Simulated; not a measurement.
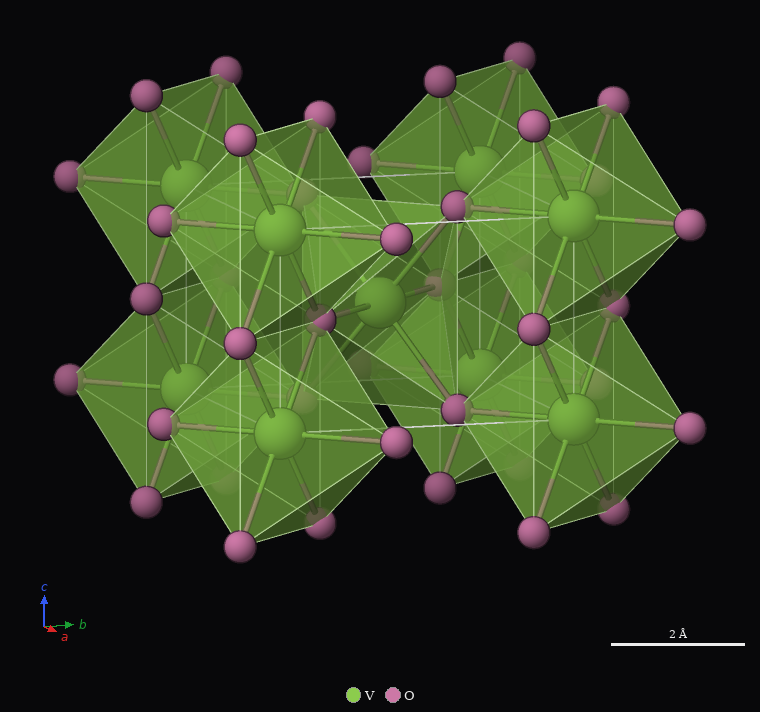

The structure (polyhedral view of the cell of the calculation, seen slightly off an axis; polyhedra are completed across the faces of the cell).

# VO₂: single-point calculation (part 1 of 2)

- system: VO₂ (6 atoms in the cell)
- method: DFT, PBE, plane waves, PAW, Ueff = 3.25 eV on V d, spin-polarised

The structure derives from an entry of the Crystallography Open Database. Figures and captions count atoms from 1; the log counts them from 0 in places.

## The input
```yaml
crystal:
  lattice:
    - [4.6441394498, 0.0, 0.0]
    - [0.0, 4.6441394498, 0.0]
    - [0.0, 0.0, 3.0997276706]
  atoms:
    - { symbol: V, position: [0.0, 0.0, 0.0], spin: 0.95 }
    - { symbol: V, position: [0.5, 0.5, 0.5], spin: 0.95 }
    - { symbol: O, position: [0.3003499878, 0.3003499878, 0.0] }
    - { symbol: O, position: [0.1996500122, 0.8003499878, 0.5] }
    - { symbol: O, position: [0.6996500122, 0.6996500122, 0.0] }
    - { symbol: O, position: [0.8003499878, 0.1996500122, 0.5] }
basis:
  ecutwfc: 420
kpoints:
  mp_grid: { grid: [6, 6, 10] }
hamiltonian:
  xc: pbe
  hubbard: { sites: [{ species: V, l: d, u_eff: 3.25 }] }
scf:
  occupations: { method: gaussian, width: 0.02 }
  mixing: { algorithm: anderson, beta: 0.3 }
output:
  forces: true
  eigenvalues: true
  stress: true
magnetization:
  spin_polarized: true
```

Run on 2 threads of Intel Xeon (Emerald Rapids), 32 GiB of memory available, shared host.

Command:
```bash
dft run input.yaml --threads 2 --pin off --max-ram 5120MiB --backend cpu --events-out ev --progress --plain --runs-dir out
```

## The program's output
```
V: projections on atomic orbitals take those of the free atom [Ne] 3s2 3p6 3d3 4s2, of charge +0.00 (hamiltonian.pseudopotentials.projection_atoms); the dataset's partial waves leave at most 5.8e-7 of an orbital's norm unspanned inside its sphere
O: projections on atomic orbitals take those of the free atom [He] 2s2 2p4, of charge +0.00 (hamiltonian.pseudopotentials.projection_atoms); the dataset's partial waves leave at most 1.9e-8 of an orbital's norm unspanned inside its sphere
Engine: dft, x86_64-unknown-linux-gnu
Pseudopotentials: kind: paw
Pseudopotential: V, paw, valence charge 13, recommended cutoff 420 eV (normal), V.paw
Pseudopotential: O, paw, valence charge 6, recommended cutoff 420 eV (normal), O.paw
Functional definition: PBE
  parameter kappa = 0.804
  parameter beta = 0.06672455060314922
  exchange = pbe_x(kappa = kappa, mu = beta*pi^2/3)
  correlation = pbe_c(beta = beta)
Crystal: 6 atoms, lattice volume = 66.855 Å³
Basis set: ecut = 420 eV, 1283 PW (Γ), exchange–correlation on 64×64×48 points (8 copies of the dense FFT grid, shifted against one another)
Bands: 32, of which v1, the nominal top of the filled ones, is band 25 counted from 1 (24 counted from 0)
Symmetry: 16 space group operations
Space group: P42/mnm (ITA 136), of the structure as read, at distance tolerance 4.1e-5 Å
Magnetic group: BNS 136.495 (UNI 1155), of the structure as read, at distance tolerance 4.1e-5 Å
k-points: 60 of 360
Non-local potential: V, projectors of the file, l = 0: 3, l = 1: 2, l = 2: 3, l = 3: 1
Non-local potential: O, projectors of the file, l = 0: 2, l = 1: 2, l = 2: 1
PAW form: soft (Blöchl's): semilocal exchange-correlation on the pseudo side does not see the compensation charge
PAW one-centre angular grid: V, 590 points (default); XC on 64 Gauss nodes
PAW one-centre angular grid: O, 110 points (default); XC on 64 Gauss nodes
Initial density: superposition of atomic densities (chi_scale 0.1, normalization cell, long waves kept (reshape's long-wave potential 0.00 eV rms))
Starting moments: Σ|m| = 1.9 μB on 2 of 6 sites
Initial wavefunctions: pseudopotential atomic-orbital guess
Functional: x = pbe(κ = 0.804, μ = 0.2195149727645171), c = pbe(β = 0.06672455060314922)
iter 1 solved again at ethr=1.92e-3 eV; its pass at ethr=3.10e-3 eV (dr2=9.61e-1 eV) is discarded
```

Cost: the run behind this (6 atoms in its input) took 42 s of wall time on 2 threads of Intel Xeon Platinum 8559C (Emerald Rapids). The machine was shared, and the program was a development build.
